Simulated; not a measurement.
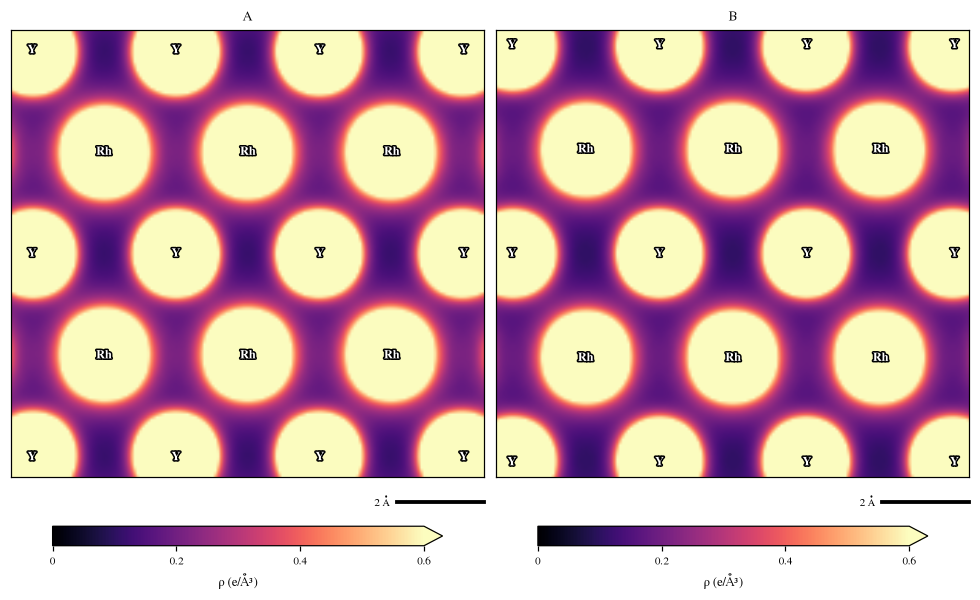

YRh. The valence electron density of two cells that differ in size, on the (011̄) plane of each (indices in the axes of the calculation cell), at one length scale and on one colour scale; one has 17.8 and the other 19.2 Å³ an atom.

Space group Pm-3m; computed without spin polarisation.

Computed with an electronic-structure code, DFT PBEsol, scalar-relativistic, plane waves, PAW.

Which panel shows the smaller cell, and what does the compression change?

Answer. Panel A is the smaller cell, by 7 % in volume. From the larger cell to the smaller, Y–Rh goes from 2.92 to 2.85 Å, and the density at its midpoint from 0.23 to 0.26 e/Å³; the pressure goes from 1.0 to 12 GPa.

Timing: of two timed runs behind this (inputs of 2 atoms), the shorter needed 15 s of wall time and the longer 16 s, on one thread of Arm Neoverse V1. The hosts were shared, and the program was a development build.
